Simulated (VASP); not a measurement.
# Energy of LuBi2ClO4 along an even scaling of the cell

System: LuBi2ClO4 (P4/mmm, 8 atoms in the cell).
Method: Kohn-Sham DFT of a periodic cell, PBEsol, VASP PAW PBE potentials, recommended, no spin polarisation (VASP 6.6.1).

The 7 runs differ only in the geometry, by an even scaling of the cell at fixed fractional positions. The structure derives from an entry of the Crystallography Open Database.

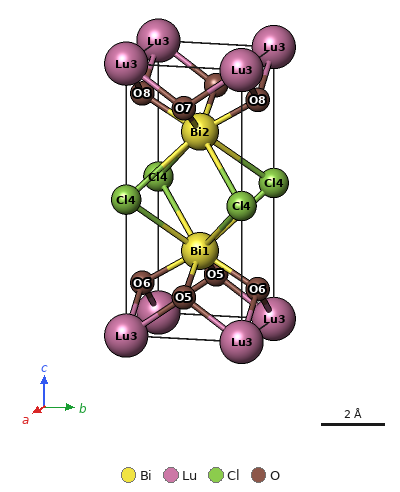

Figure 1. The structure of run 4 (ball-and-stick view of the cell of the calculation, seen slightly off an axis; atoms are numbered from 1 in the order of the input).

## INCAR of run 4
```
PREC = Accurate
ENCUT = 520
EDIFF = 1E-7
ISMEAR = -1
SIGMA = 0.05
LREAL = F
LASPH = T
NELM = 80
ALGO = Normal
ISIF = 2
LWAVE = F
LCHARG = F
GGA = PS
NBANDS = 53
KPAR = 2
```

## KPOINTS of run 4
```
regular mesh
0
Gamma
  7 7 3
```

## POSCAR of run 4
```
LuBi2ClO4
1.0
    3.8232000000      0.0000000000      0.0000000000
    0.0000000000      3.8232000000      0.0000000000
    0.0000000000      0.0000000000      8.8560000000
Bi Lu Cl O
2 1 1 4
Direct
    0.5000000000      0.5000000000      0.2807000000
    0.5000000000      0.5000000000      0.7193000000
    0.0000000000      0.0000000000      0.0000000000
    0.0000000000      0.0000000000      0.5000000000
    0.0000000000      0.5000000000      0.1520000000
    0.5000000000      0.0000000000      0.1520000000
    0.0000000000      0.5000000000      0.8480000000
    0.5000000000      0.0000000000      0.8480000000
```

Command:
```bash
cat potpaw_PBE.64/Bi_d/POTCAR potpaw_PBE.64/Lu/POTCAR potpaw_PBE.64/Cl/POTCAR potpaw_PBE.64/O/POTCAR > POTCAR
mpirun -np 2 vasp_std > vasp.out
```

Run 3 differs from it as follows:
```diff
-    3.8232000000      0.0000000000      0.0000000000
-    0.0000000000      3.8232000000      0.0000000000
-    0.0000000000      0.0000000000      8.8560000000
+    3.7975401665      0.0000000000      0.0000000000
+    0.0000000000      3.7975401665      0.0000000000
+    0.0000000000      0.0000000000      8.7965619675
```

## Results, with one run withheld

| run | volume per atom (Å³) | free energy per atom, from the lowest run given (meV) | pressure (GPa) | gap on the mesh (eV) |
| --- | --- | --- | --- | --- |
| 1 | 15.210 | 21.85 | 8.01 | 1.40 |
| 2 | 15.534 | 8.57 | 4.78 | 1.35 |
| 3 | 15.857 | ? | ? | ? |
| 4 | 16.181 | 0.00 | −0.73 | 1.24 |
| 5 | 16.504 | 3.47 | −3.06 | 1.19 |
| 6 | 16.828 | 11.45 | −5.17 | 1.14 |
| 7 | 17.152 | 23.43 | −7.04 | 1.09 |

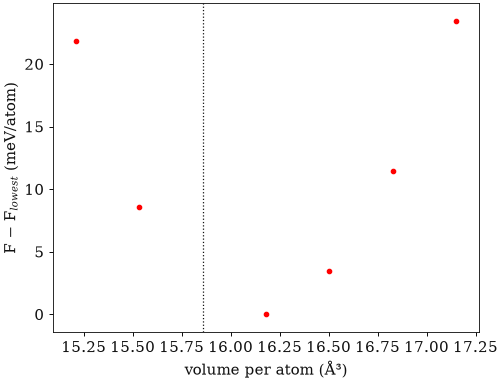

Figure 2. Free energy per atom of the runs given; the dotted line marks run 3.

What should run 3 give?

A cubic polynomial in V^(−2/3) (the Birch–Murnaghan form), fitted to the 6 runs given, misses them by at most 0.01 meV per atom. With x = V^(−2/3) − 0.15612 Å⁻², it reads F = 0.12411 − 741.77 x + 5.7742e+05 x² + 7.4813e+05 x³ (meV per atom). At run 3 it gives 1.51 meV per atom, and the run itself gives 1.50. The slope of the fit gives a pressure −dF/dV of 2.08 GPa there, and the run prints 1.88 GPa. The two needn't agree exactly: the fit is approximate, and the printed stress carries an error of its own. The fit has its minimum at 16.112 Å³ per atom, where V d²F/dV² gives 126 GPa. Cell shape and fractional positions are held, so this is the stiffness under even scaling; the relaxed bulk modulus wasn't computed. The gap on the mesh goes, without turning, from 1.40 eV in run 1 to 1.09 eV in run 7; run 3 has 1.30 eV. These are gaps of this functional on this mesh, which can miss the band edges; they aren't the measured gap.

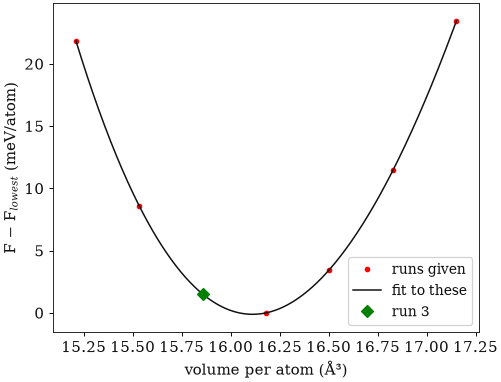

Figure 3. The fit and the withheld run.

## OSZICAR and lines of OUTCAR (run 3)
```
N       E                     dE             d eps       ncg     rms          rms(c)
DAV:   1     0.105069394545E+04    0.10507E+04   -0.39721E+04  3198   0.420E+03
DAV:   2     0.160621727847E+03   -0.89007E+03   -0.84389E+03  2455   0.865E+02
DAV:   3    -0.410543298685E+02   -0.20168E+03   -0.19415E+03  2347   0.255E+02
DAV:   4    -0.604030782500E+02   -0.19349E+02   -0.19143E+02  2608   0.800E+01
DAV:   5    -0.614271744432E+02   -0.10241E+01   -0.10222E+01  3624   0.160E+01    0.178E+01
DAV:   6    -0.525511962994E+02    0.88760E+01   -0.29036E+01  3452   0.715E+01    0.710E+00
DAV:   7    -0.530050983973E+02   -0.45390E+00   -0.75882E+00  2848   0.232E+01    0.532E+00
DAV:   8    -0.529934477761E+02    0.11651E-01   -0.27195E+00  3411   0.203E+01    0.259E+00
DAV:   9    -0.528358972420E+02    0.15755E+00   -0.80930E-01  3304   0.113E+01    0.538E-01
DAV:  10    -0.528515355688E+02   -0.15638E-01   -0.16783E-01  2654   0.240E+00    0.203E-01
DAV:  11    -0.528525330342E+02   -0.99747E-03   -0.13462E-02  3680   0.200E+00    0.210E-01
DAV:  12    -0.528522408315E+02    0.29220E-03   -0.31901E-03  3315   0.113E+00    0.366E-02
DAV:  13    -0.528523486767E+02   -0.10785E-03   -0.90428E-04  2544   0.161E-01    0.189E-02
DAV:  14    -0.528523466803E+02    0.19964E-05   -0.82177E-05  3408   0.116E-01    0.122E-02
DAV:  15    -0.528523486750E+02   -0.19947E-05   -0.23711E-05  3016   0.513E-02    0.727E-03
DAV:  16    -0.528523493684E+02   -0.69338E-06   -0.49610E-06  2976   0.115E-02    0.573E-03
DAV:  17    -0.528523487265E+02    0.64190E-06   -0.17982E-06  3088   0.382E-02    0.875E-04
DAV:  18    -0.528523487334E+02   -0.68940E-08   -0.82335E-07  2528   0.578E-03
   1 F= -.52852349E+02 E0= -.52852349E+02  d E =-.157947E-06
[... from OUTCAR:]
  free energy    TOTEN  =       -52.85234873 eV
  energy without entropy =      -52.85234858  energy(sigma->0) =      -52.85234865
 E-fermi :   5.4193     XC(G=0): -11.0550     alpha+bet :-11.9699
  free  energy   TOTEN  =       -52.8523487334 eV
  energy  without entropy=      -52.8523485754  energy(sigma->0) =      -52.85234865
```

Notes: Spin–orbit coupling is left out, which matters for Bi.

Wall times with 8 atoms in the input: PBEsol equation of state (6 runs), 76 s to 2.3 min each; PBEsol single point, 1.8 min. They ran on 2 MPI ranks of Intel Xeon Platinum 8488C (Sapphire Rapids). Each time covers all that its run computed. The hosts were shared, so the times are rough.
